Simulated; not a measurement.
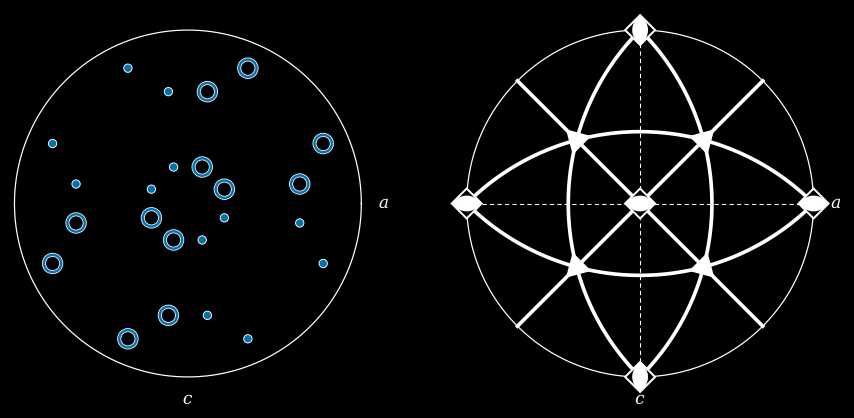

Stereographic projection: filled dots lie in the upper hemisphere, open rings in the lower; heavy lines are mirror planes (a heavy rim: a mirror in the plane of the page); lens, triangle, square and hexagon are 2-, 3-, 4- and 6-fold axes, a lens in an open square is −4, a triangle in an open hexagon −6; thin dashed diameters join the ends of axes that lie in the page; a small open circle marks inversion. The b axis points at the viewer. Left: one general form; right: the symmetry elements. Computed from the symmetry operations of a computed or model structure of composition AlP.

Name the crystal class.

Answer. -43m (Td), order 24, cubic system: three −4 axes, four threefold axes, six mirror planes.

Which physical properties does it allow?

Answer. It is not centrosymmetric; not polar, but piezoelectricity is allowed; it is not chiral.

The r2SCAN relaxation behind this (2 atoms in its input) took 8 s of wall time on 2 threads (processor not recorded). The program was a development build.
